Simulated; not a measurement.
System: WC, space group Fm-3m (No. 225).

The given structure:
```yaml
crystal:
  lattice:
    - [0.00000, 2.17269, 2.17269]
    - [2.17269, 0.00000, 2.17269]
    - [2.17269, 2.17269, 0.00000]
  atoms:
    - { symbol: W, position: [0.00000, 0.00000, 0.00000] }
    - { symbol: C, position: [0.50000, 0.50000, 0.50000] }
```

Calculation: homogeneous strain of a crystal along one Voigt pattern with engineering shear, fractional coordinates fixed, by plane-wave density functional theory with PAW datasets, free energies less that of the undisturbed cell; scalar-relativistic. Level: PBEsol, no spin polarisation.

wave cutoff 420 eV; k mesh 24×24×24; occupations Gaussian; smearing width 0.15 eV; k shift (0, 0, 0) (mesh steps); start relaxed; strain pattern (0, 1, 0, 0, 0, 0) (xx yy zz yz xz xy with engineering shear).

What does the calculation give for the energy change and tensile stress summed over the strain pattern against strain? The strain takes the values −0.060, −0.045, −0.030, 0.000, 0.015, 0.030, 0.045, 0.060.

The energy rises on both sides of the starting structure, which is therefore the lowest of these points. The energy change is 119 meV/atom at strain −0.060 and 72 meV/atom at 0.060; the lowest computed point is at strain 0.000 (0 meV/atom). The tensile stress summed over the strain pattern rises from −69 GPa at strain −0.060 to 33 GPa at 0.060, and changes sign near 0.000. The slope of stress against strain at the start, which at zero pressure is the clamped-ion constant C22, is 804 GPa.

```csv
strain,energy change (meV/atom),tensile stress summed over the strain pattern (GPa)
-0.060,119,-69
-0.045,63,-48
-0.030,26,-29
0.000,0,0
0.015,5,11
0.030,20,20
0.045,43,27
0.060,72,33
```

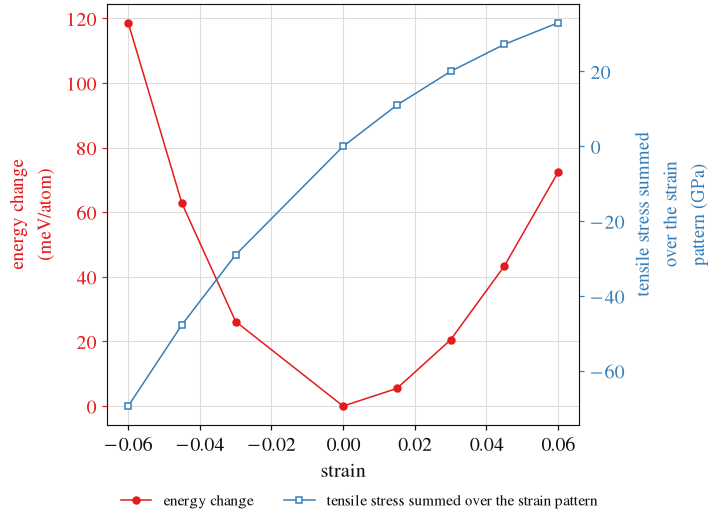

Cost: 8 of the runs behind this (PBEsol single point; inputs of 2 atoms) took 12 to 28 s of wall time each (median 22 s), on one thread of Arm Neoverse V1. Launch command: `dft run input.yaml --threads 1 --pin off --max-ram 2560MiB --backend cpu --events-out ev --progress --plain --runs-dir out`. The hosts were shared, and the program was a development build.
